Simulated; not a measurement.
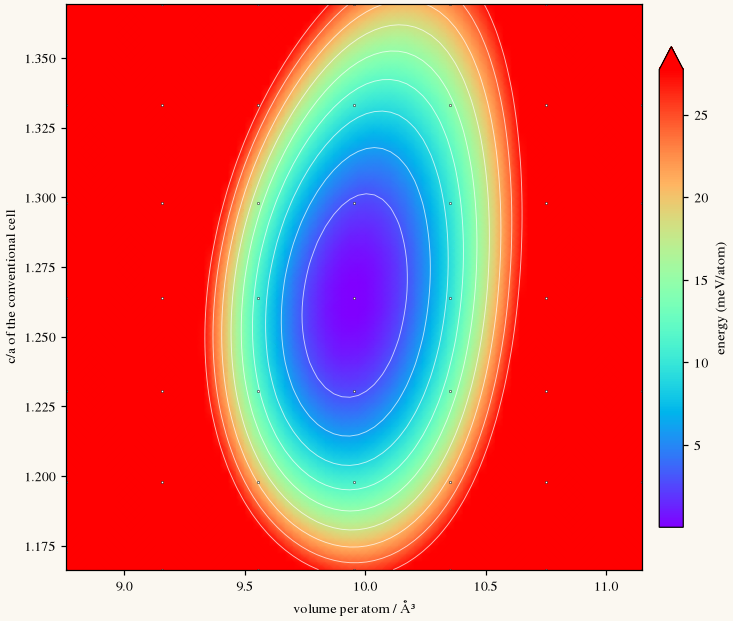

AlN (P6_3/mmc, No. 194; 4 atoms in the cell). 
- The energy is mapped over volume and the cell's shape.
- The first coordinate is: volume per atom; the second: c/a of the conventional cell.
- Nothing is relaxed (symmetry fixes all fractional coordinates).
- Grid: 7 × 7 points.
- Points are written as (first, second).
- Energies are in meV/atom, from the lowest grid point.
- These are results of an electronic-structure code, DFT PBE, scalar-relativistic, plane waves, PAW, not measurements. Settings: cutoff 520 eV, k-mesh 9×9×6 in the order of the run's cell vectors, gaussian smearing 0.05 eV, no spin polarisation.

In the figure: a smooth colour map with a few white contour lines, dots at the grid points, one colour for all values above the top of the scale. Between grid points the surface is interpolated.

Question: Where is the minimum, and how stiff is the well along each coordinate?

Answer: The interpolated minimum is at volume per atom ≈ 9.95 Å³, c/a of the conventional cell ≈ 1.264. The curvatures there are about 0.52 eV/(Å³)² and 19 eV, with a cross term of about −0.55 eV/Å³ (per cell of 4 atoms). Round the minimum the valley is somewhat tilted: raising volume per atom shifts the best value of c/a of the conventional cell upwards (coupling k₁₂/√(k₁₁k₂₂) about −0.2).

PAW datasets: the set soft_1.

The run behind this (4 atoms in its input) needed 3.3 min of wall time on one thread of Arm Neoverse N1. The command was `dft run input.yaml --threads 1 --pin off --max-ram 2048MiB --backend cpu --events-out ev --progress --plain --runs-dir out`. The host was shared, and the program was a development build.
